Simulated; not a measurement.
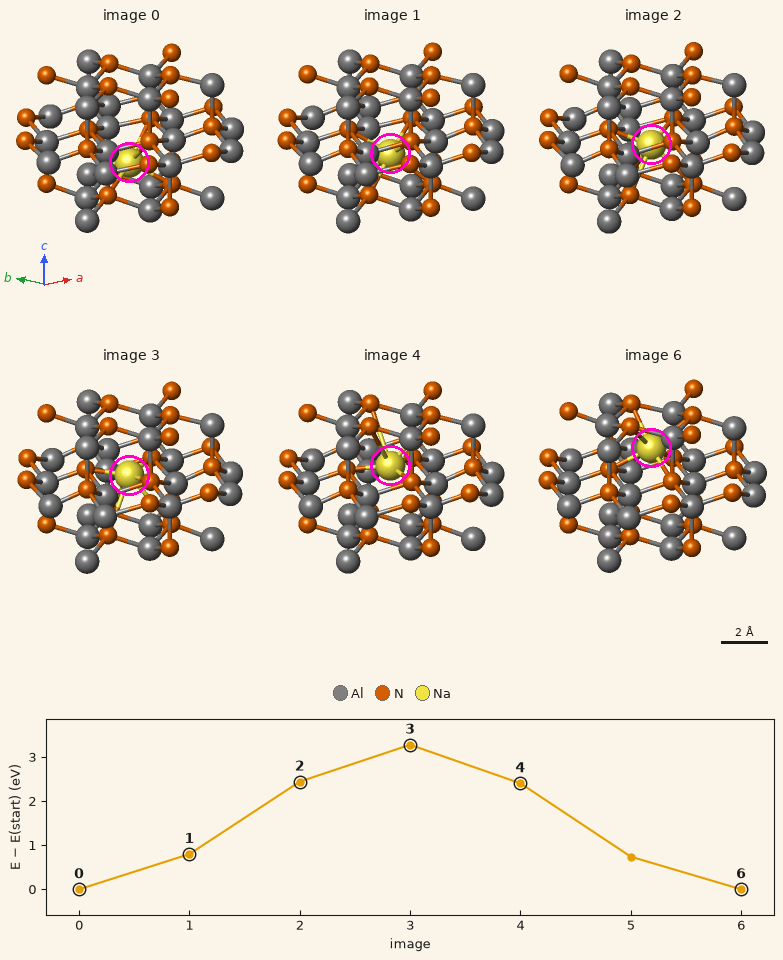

A search for the minimum-energy path of a defect cell of composition NaAl16N16 (cell charge +1) (33 atoms in the cell) by the nudged elastic band. Images are numbered from 0 (start) to 6 (end). A ball-and-stick model of the atoms within 4.9 Å of the middle of the path, seen from a free direction. The moving atom is ringed, with any periodic copies. Bonds to atoms that aren't drawn are left out.

Theory: DFT PBE, scalar-relativistic, plane waves, PAW. Run with plane-wave cutoff 420 eV; k-point mesh 2 × 2 × 2; Gaussian smearing 0.02 eV; 5 movable images; climbing image.

**Read off the barrier and say what moves.**

The barrier is about 3.28 eV in both directions, with image 3 at the top; the ends have the same energy. The Na atom travels furthest, 2.51 Å from end to end, along +c, on a straight line. At the highest image its nearest neighbour (N) is 1.93 Å away, against 2.09 Å at the start, and the surrounding atoms stand up to 0.14 Å off the mean of their end positions. The band is converged.

Limits of the set-up: the periodic images lie only 6.3 Å apart, so the values are limited by the cell's size; the cell is charged, on a uniform background, and energies carry no finite-size correction.

A run of the PBE path search behind this (33 atoms in its input) needed 89 s (wall time) on 4 threads of Intel Xeon Platinum 8488C (Sapphire Rapids), with a peak memory of 1.7 GiB. Command: `dft run input.yaml --threads 4 --pin off --max-ram 8192MiB --backend cpu --events-out ev --progress --plain --runs-dir out`. The host was shared, so the time is rough. The program was a development build.
